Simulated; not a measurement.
Geometry relaxation, with input and output: Zr₃S₂ (part 1 of 2)

System: Zr₃S₂ (R32, 5 atoms in the cell).
Method: DFT PBE, scalar-relativistic, plane waves, PAW, no spin polarisation.

The structure comes from a database or a generator, so it may or may not be a known phase. Figures and captions count atoms from 1; the log counts them from 0 in places.

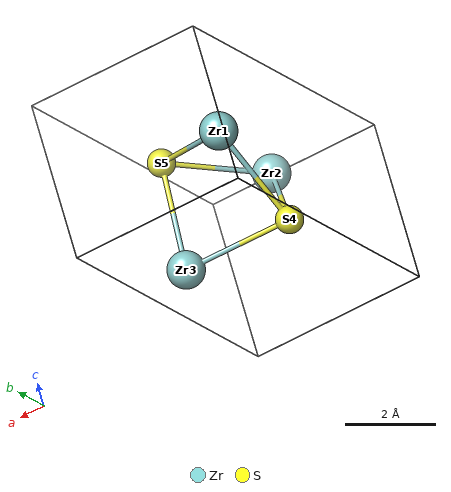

**Figure 1.** The input geometry (ball-and-stick view of the cell of the calculation, seen at an oblique angle; atoms are numbered from 1 in the order of the input). Near neighbours in the crystal (not all of them lie inside the picture): Zr has 4 S at 2.61 to 2.62 Å; S has 6 Zr at 2.61 to 2.62 Å.

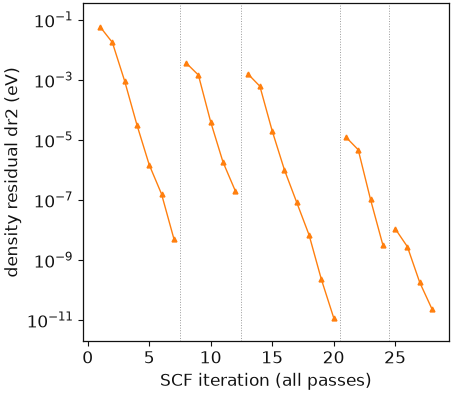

**Figure 2.** Convergence of the self-consistent field: density residual dr2 against the SCF iteration. The dotted lines part the SCF passes of the relaxation: geometry steps, rejected trials and re-solves on a re-selected basis. The 5 passes take 4 to 8 iterations each, 28 in all.

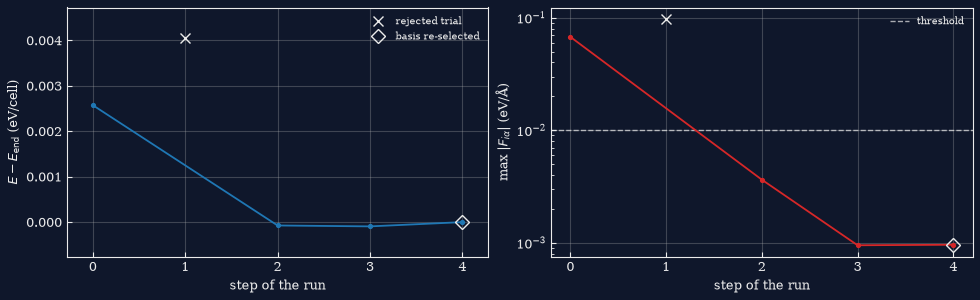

**Figure 3.** Progress of the relaxation, step by step (the first geometry is step 0 here and step 1 in the log). The largest moves relative to the cell, 0.005 Å, are those of Zr1, Zr2 and Zr3. Largest moves by element: Zr 0.005 Å, S 0.002 Å. The volume changes by −0.7 %, with a = b = c 4.837 → 4.826 Å (−0.2 %). Among the contacts that change: Zr1–S4 2.617 → 2.608 Å. The space group stays R32 (No. 155). Over 3 geometry steps the energy falls by 2.7 meV per cell of the calculation. The largest force component goes from 0.068 to 0.00096 eV/Å. The pressure goes from −0.92 to −0.01 GPa. The line search rejected the trial step at point 1 (counted from 0) and went back. A last SCF at the same geometry on a re-selected plane-wave basis shifts the energy by +0.1 meV per cell of the calculation. (Atoms are counted from 1 in the order of the input.)

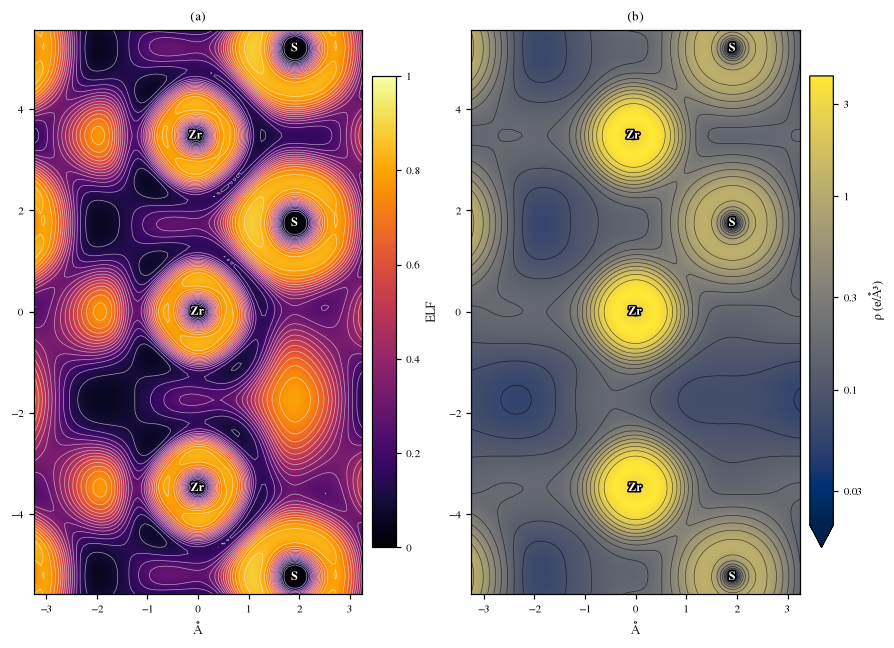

**Figure 4.** (a) ELF; (b) valence pseudo-density on the (100) plane of the conventional cell. Atoms in the plane: Zr and S. Zr–S (2.60 Å): ρ at the midpoint is about 0.36 e/Å³; the ELF is about 0.25 at the midpoint (no shared pair; the contact is polar). Away from the nuclei the density in this plane falls to 0.05 e/Å³ at its lowest.The strong features right at Zr lie inside the PAW spheres (semicore, d or f shells) and say nothing about bonding. In a PAW calculation such maps are meaningful between the atoms, not at the nuclei.

The input that produced these results follows, with the program's output.

### Input file
```yaml
crystal:
  lattice:
    - [2.90253806, 1.67578113, 3.48777318]
    - [-2.90253806, 1.67578113, 3.48777318]
    - [0.0, -3.35156226, 3.48777318]
  atoms:
    - { symbol: Zr, position: [0.161273, 0.838727, 0.5] }
    - { symbol: Zr, position: [0.5, 0.161273, 0.838727] }
    - { symbol: Zr, position: [0.838727, 0.5, 0.161273] }
    - { symbol: S, position: [0.334977, 0.334977, 0.334977] }
    - { symbol: S, position: [0.665023, 0.665023, 0.665023] }
basis:
  ecutwfc: 420
kpoints:
  mp_grid: { grid: [12, 12, 12] }
hamiltonian:
  xc: pbe
scf:
  occupations: { method: gaussian, width: 0.1 }
output:
  forces: true
  stress: true
  eigenvalues: true
  write_density: true
  write_potential: true
  elf: true
  volumetric_format: npy
relax:
  adjacent_minimum: "off"
  f_tol: 0.01
  max_steps: 80
  cell: { stress_tol: 0.05 }
```

Run as:
```bash
dft run input.yaml --threads 1 --pin off --max-ram 2560MiB --backend cpu --events-out ev --progress --plain --runs-dir out
```

### The program's output
```
Engine: dft, x86_64-unknown-linux-gnu
Pseudopotentials: kind: paw
Pseudopotential: Zr, paw, valence charge 12, recommended cutoff 420 eV (normal), Zr.paw
Pseudopotential: S, paw, valence charge 6, recommended cutoff 420 eV (normal), S.paw
Functional definition: PBE
  parameter kappa = 0.804
  parameter beta = 0.06672455060314922
  exchange = pbe_x(kappa = kappa, mu = beta*pi^2/3)
  correlation = pbe_c(beta = beta)
Crystal: 5 atoms, lattice volume = 101.788 Å³
Basis set: ecut = 420 eV, 1949 PW (Γ), exchange–correlation on 72×72×72 points (8 copies of the dense FFT grid, shifted against one another)
Bands: 29, of which v1, the nominal top of the filled ones, is band 24 counted from 1 (23 counted from 0)
Symmetry: 6 space group operations
Space group: R32 (ITA 155), of the structure as read, at distance tolerance 4.7e-5 Å
k-points: 189 of 1728 (time reversal used)
Non-local potential: Zr, projectors of the file, l = 0: 3, l = 1: 2, l = 2: 2, l = 3: 2
Non-local potential: S, projectors of the file, l = 0: 2, l = 1: 2, l = 2: 2
PAW form: soft (Blöchl's): semilocal exchange-correlation on the pseudo side does not see the compensation charge
PAW one-centre angular grid: Zr, 590 points (default); XC on 64 Gauss nodes
PAW one-centre angular grid: S, 110 points (default); XC on 64 Gauss nodes
Initial density: superposition of atomic densities (neutral atoms: chi_scale 0, normalization atom), corrected by the library's trained network
Initial wavefunctions: pseudopotential atomic-orbital guess
Functional: x = pbe(κ = 0.804, μ = 0.2195149727645171), c = pbe(β = 0.06672455060314922)
SCF iter   1: F=—  HF=-14361.105719 eV  |F-HF|=—  |Δ(HF+E_count)|=         —  Δρ=6.70e-3  dr2=5.89e-2  ethr=1.77e-3  ⟨swp⟩=4.7  Hψ=22518  notcnv=0
preconditioner: auto → Kerker (q_TF=auto, 2.407 Å⁻¹)  [metal: Δε(μ)=0.002 eV  Ē_g=6.616 eV  σ=0.100 eV  W_gap=0.01  n_scr=20 (ndim 8)  ℏωp=18.0 eV  f_vac=0.000  D(μ)=2.30/eV (n_scr^D=14)]
SCF iter   2: F=—  HF=-14361.097200 eV  |F-HF|=—  |Δ(HF+E_count)|=   8.52e-3  Δρ=3.76e-3  dr2=1.77e-2  ethr=1.23e-4  ⟨swp⟩=1.0  Hψ=7013  notcnv=0
SCF iter   3: F=—  HF=-14361.096680 eV  |F-HF|=—  |Δ(HF+E_count)|=   5.20e-4  Δρ=7.87e-4  dr2=9.21e-4  ethr=3.68e-5  ⟨swp⟩=2.0  Hψ=7355  notcnv=0
SCF iter   4: F=—  HF=-14361.096697 eV  |F-HF|=—  |Δ(HF+E_count)|=   1.74e-5  Δρ=1.65e-4  dr2=3.16e-5  ethr=1.92e-6  ⟨swp⟩=2.0  Hψ=7268  notcnv=0
SCF iter   5: F=—  HF=-14361.096661 eV  |F-HF|=—  |Δ(HF+E_count)|=   3.65e-5  Δρ=3.35e-5  dr2=1.48e-6  ethr=6.58e-8  ⟨swp⟩=2.0  Hψ=7473  notcnv=0
SCF iter   6: F=—  HF=-14361.096661 eV  |F-HF|=—  |Δ(HF+E_count)|=   2.59e-7  Δρ=9.67e-6  dr2=1.58e-7  ethr=3.09e-9  ⟨swp⟩=2.2  Hψ=9692  notcnv=0
SCF iter   7: F=-14361.096661 eV  HF=-14361.096661 eV  |F-HF|=3.53e-10  |Δ(HF+E_count)|=   2.34e-9  Δρ=2.07e-6  dr2=5.18e-9  ethr=2.08e-10  ⟨swp⟩=9.4  Hψ=34340  notcnv=0
SCF 1 converged in 7 iterations: F = -14361.096661 eV  dr2 = 5.18e-9
  greatest PAW one-centre occupation: 0.996 electrons in one spin orbital (limit 2), on the Zr atom at site 2 (counted from 0), in its partial waves of l = 0
relax step   1: F+E_penalty+E_count = -14361.09666091 eV  Δ(F+E_penalty+E_count) = +0.000e0 eV  max|allowed force component| = 6.759e-2 eV/Å  Δτ_max = 0.0000 Å  P = -0.916 GPa  Ω = 101.788 Å³  (7 SCF iters, dr2 threshold 1.00e-7 eV, accepted)
Crystal: 5 atoms, lattice volume = 100.292 Å³
Basis set: ecut = 420 eV, 1937 PW (Γ), exchange–correlation on 72×72×72 points (8 copies of the dense FFT grid, shifted against one another)
Initial density: handed on by an earlier stage of this run
Initial wavefunctions: those handed on with the density
iter 1 solved again at ethr=7.47e-6 eV; its pass at ethr=3.10e-3 eV (dr2=3.59e-3 eV) is discarded
SCF iter   1: F=—  HF=-14361.096365 eV  |F-HF|=—  |Δ(HF+E_count)|=         —  Δρ=1.35e-3  dr2=3.67e-3  ethr=7.47e-6  ⟨swp⟩=1.0  Hψ=29891  notcnv=0
preconditioner: auto → Kerker (q_TF=auto, 2.413 Å⁻¹)  [metal: Δε(μ)=0.001 eV  Ē_g=6.597 eV  σ=0.100 eV  W_gap=0.00  n_scr=20 (ndim 8)  ℏωp=18.2 eV  f_vac=0.000  D(μ)=2.32/eV (n_scr^D=14)]
SCF iter   2: F=—  HF=-14361.095685 eV  |F-HF|=—  |Δ(HF+E_count)|=   6.80e-4  Δρ=7.98e-4  dr2=1.45e-3  ethr=7.47e-6  ⟨swp⟩=1.0  Hψ=5481  notcnv=0
SCF iter   3: F=—  HF=-14361.095241 eV  |F-HF|=—  |Δ(HF+E_count)|=   4.43e-4  Δρ=1.48e-4  dr2=3.97e-5  ethr=3.03e-6  ⟨swp⟩=2.0  Hψ=7545  notcnv=0
SCF iter   4: F=—  HF=-14361.095176 eV  |F-HF|=—  |Δ(HF+E_count)|=   6.57e-5  Δρ=3.24e-5  dr2=1.83e-6  ethr=8.27e-8  ⟨swp⟩=2.8  Hψ=7839  notcnv=0
SCF iter   5: F=-14361.095175 eV  HF=-14361.095175 eV  |F-HF|=6.19e-8  |Δ(HF+E_count)|=   1.65e-7  Δρ=1.11e-5  dr2=2.01e-7  ethr=1.04e-9  ⟨swp⟩=10.5  Hψ=39458  notcnv=0
SCF 2 converged in 5 iterations: F = -14361.095175 eV  dr2 = 2.01e-7
relax step   2: F+E_penalty+E_count = -14361.09517543 eV  Δ(F+E_penalty+E_count) = +1.485e-3 eV  max|allowed force component| = 9.772e-2 eV/Å  Δτ_max = 0.0115 Å  P = +0.973 GPa  Ω = 100.292 Å³  energy of the carried Pulay correction = +1.965e-4 eV  (5 SCF iters, dr2 threshold 5.00e-7 eV, rejected (line search))
Crystal: 5 atoms, lattice volume = 101.072 Å³
iter 1 solved again at ethr=3.57e-6 eV; its pass at ethr=3.10e-3 eV (dr2=1.71e-3 eV) is discarded
SCF iter   1: F=—  HF=-14361.099865 eV  |F-HF|=—  |Δ(HF+E_count)|=         —  Δρ=9.06e-4  dr2=1.62e-3  ethr=3.57e-6  ⟨swp⟩=2.0  Hψ=28775  notcnv=0
preconditioner: auto → Kerker (q_TF=auto, 2.410 Å⁻¹)  [metal: Δε(μ)=0.004 eV  Ē_g=6.574 eV  σ=0.100 eV  W_gap=0.02  n_scr=20 (ndim 8)  ℏωp=18.1 eV  f_vac=0.000  D(μ)=2.40/eV (n_scr^D=14)]
SCF iter   2: F=—  HF=-14361.099563 eV  |F-HF|=—  |Δ(HF+E_count)|=   3.02e-4  Δρ=5.28e-4  dr2=6.15e-4  ethr=3.37e-6  ⟨swp⟩=1.0  Hψ=5481  notcnv=0
SCF iter   3: F=—  HF=-14361.099365 eV  |F-HF|=—  |Δ(HF+E_count)|=   1.98e-4  Δρ=9.49e-5  dr2=2.01e-5  ethr=1.28e-6  ⟨swp⟩=2.0  Hψ=7447  notcnv=0
SCF iter   4: F=—  HF=-14361.099310 eV  |F-HF|=—  |Δ(HF+E_count)|=   5.55e-5  Δρ=2.66e-5  dr2=9.97e-7  ethr=4.18e-8  ⟨swp⟩=2.0  Hψ=7353  notcnv=0
SCF iter   5: F=—  HF=-14361.099310 eV  |F-HF|=—  |Δ(HF+E_count)|=   3.39e-9  Δρ=6.91e-6  dr2=8.22e-8  ethr=2.08e-9  ⟨swp⟩=2.0  Hψ=8218  notcnv=0
SCF iter   6: F=—  HF=-14361.099310 eV  |F-HF|=—  |Δ(HF+E_count)|=   1.47e-8  Δρ=1.98e-6  dr2=6.85e-9  ethr=1.71e-10  ⟨swp⟩=2.3  Hψ=9115  notcnv=0
SCF iter   7: F=—  HF=-14361.099310 eV  |F-HF|=—  |Δ(HF+E_count)|=   1.09e-9  Δρ=4.42e-7  dr2=2.27e-10  ethr=1.43e-11  ⟨swp⟩=2.0  Hψ=7280  notcnv=0
SCF iter   8: F=-14361.099310 eV  HF=-14361.099310 eV  |F-HF|=0.00e0  |Δ(HF+E_count)|=  3.64e-11  Δρ=8.27e-8  dr2=1.20e-11  ethr=1.00e-12  ⟨swp⟩=6.0  Hψ=26064  notcnv=0
SCF 3 converged in 8 iterations: F = -14361.099310 eV  dr2 = 1.20e-11
  greatest PAW one-centre occupation: 0.996 electrons in one spin orbital (limit 2), on the Zr atom at site 0 (counted from 0), in its partial waves of l = 0
relax step   3: F+E_penalty+E_count = -14361.09930998 eV  Δ(F+E_penalty+E_count) = -2.649e-3 eV  max|allowed force component| = 3.640e-3 eV/Å  Δτ_max = 0.0043 Å  P = -0.036 GPa  Ω = 101.072 Å³  energy of the carried Pulay correction = +9.366e-5 eV  (8 SCF iters, accepted)
Crystal: 5 atoms, lattice volume = 101.054 Å³
iter 1 solved again at ethr=2.46e-8 eV; its pass at ethr=3.10e-3 eV (dr2=1.18e-5 eV) is discarded
```

Cost: the PBE cell relaxation behind this (5 atoms in its input) took 3.9 min of wall time on one thread of Intel Xeon at 2.7 GHz, with a peak memory of 0.73 GiB. The host was shared, so the time is rough. The program was a development build.
